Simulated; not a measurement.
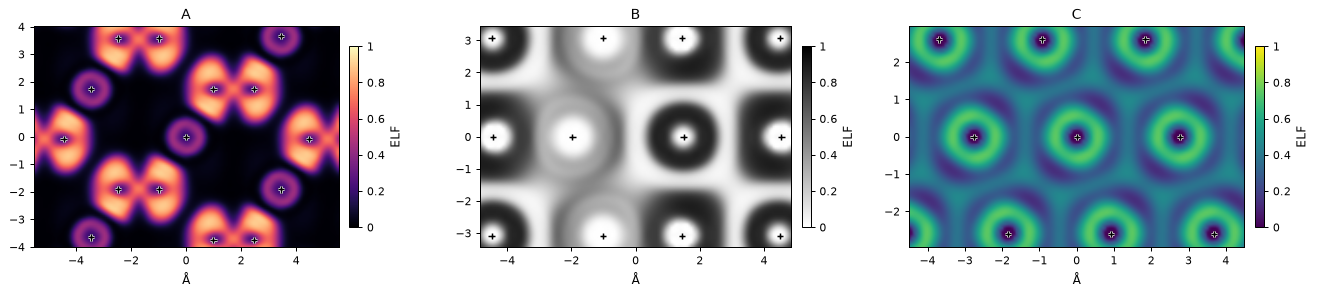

The ELF of 3 systems, each on a plane through atoms (crosses mark nuclei in the plane).

These are results of DFT PBEsol, scalar-relativistic, plane waves, PAW, not measurements.

System 1: MgO2, the (111) plane of the conventional cell. Space group C2; a structure from a database of computed crystals, not necessarily the ambient phase; changed on purpose from its base cell (atom 1 (Mg) moved +0.100 A along Cartesian [1 0 0]); not relaxed (largest force 1.2 eV/Å).

```
Mg O
1.0
     0.00000   -3.65768    6.91474
    -6.33529    0.00000    0.00000
     0.00000   -3.65768   -3.45737
Mg O
8 16
Direct
  0.00000 0.98422 0.00000
  0.50000 0.48422 0.00000
  0.00000 0.50000 0.00000
  0.50000 0.00000 0.00000
  0.25000 0.25000 0.50000
  0.75000 0.75000 0.50000
  0.25000 0.75000 0.50000
  0.75000 0.25000 0.50000
  0.42914 0.00000 0.57086
  0.92914 0.50000 0.57086
  0.42914 0.50000 0.57086
  0.92914 0.00000 0.57086
  0.17914 0.75000 0.07086
  0.67914 0.25000 0.07086
  0.17914 0.25000 0.07086
  0.67914 0.75000 0.07086
  0.07086 0.50000 0.42914
  0.57086 0.00000 0.42914
  0.07086 0.00000 0.42914
  0.57086 0.50000 0.42914
  0.32086 0.75000 0.92914
  0.82086 0.25000 0.92914
  0.32086 0.25000 0.92914
  0.82086 0.75000 0.92914
```

System 2: W, the (001) plane of the calculation cell. Space group Im-3m; computed pressure about −11 GPa in this cell.

```yaml
crystal:
  lattice:
    - [-1.59730, 1.59730, -1.59730]
    - [-1.59730, -1.59730, 1.59730]
    - [0.00000, 6.38920, 6.38920]
  atoms:
    - { symbol: W, position: [0.00000, 0.00000, 0.00000] }
    - { symbol: W, position: [0.50000, 0.50000, 0.25000] }
    - { symbol: W, position: [0.00000, 0.00000, 0.50000] }
    - { symbol: W, position: [0.50000, 0.50000, 0.75000] }
```

System 3: SrSnP, the (11̄0) plane of the conventional cell. Space group P4/nmm; a structure from a database of computed crystals, not necessarily the ambient phase; changed on purpose from its base cell (volume × 1.03, shape and atoms relaxed).

```cif
data_structure
_symmetry_space_group_name_H-M 'P 1'
_symmetry_Int_Tables_number 1
_cell_length_a 4.3640
_cell_length_b 4.3640
_cell_length_c 8.9762
_cell_angle_alpha 90.000
_cell_angle_beta 90.000
_cell_angle_gamma 90.000
_cell_volume 170.94
loop_
_atom_site_label
_atom_site_type_symbol
_atom_site_fract_x
_atom_site_fract_y
_atom_site_fract_z
_atom_site_occupancy
Sr1 Sr 0.00000 0.50000 0.66671 1
Sr2 Sr 0.50000 0.00000 0.33329 1
Sn1 Sn 0.50000 0.00000 0.94764 1
Sn2 Sn 0.00000 0.50000 0.05236 1
P1 P 0.00000 0.50000 0.32747 1
P2 P 0.50000 0.00000 0.67253 1
```

**Which map belongs to which system?**

Panel A is system 1, MgO2: the plane holds Mg and O. O–O (1.47 Å): the ELF peaks at about 0.75 between the atoms. Panel B is system 3, SrSnP: the plane holds Sr, Sn and P. Sn–P (2.47 Å): the ELF peaks at about 0.75 in the valence shell of P, 0.8 Å from its nucleus, and is about 0.55 at the midpoint. Panel C is system 2, W: the plane holds W. W–W (2.77 Å): the ELF is about 0.40 at the midpoint.

Wall-clock times: PBEsol fixed-volume relaxation (6 atoms), 16 s on 2 threads; PBEsol single point (2 runs, 4 to 12 atoms), 21 to 36 s each on 1 to 2 threads. They ran on various AMD EPYC, Arm Neoverse and Intel Xeon processors. Launch command of the longest: `dft run input.yaml --threads 1 --pin off --max-ram 2560MiB --backend cpu --events-out ev --progress --plain --runs-dir out`. The times give a sense of scale, and aren't a controlled comparison. The hosts were shared, so the times are rough. The program was a development build.
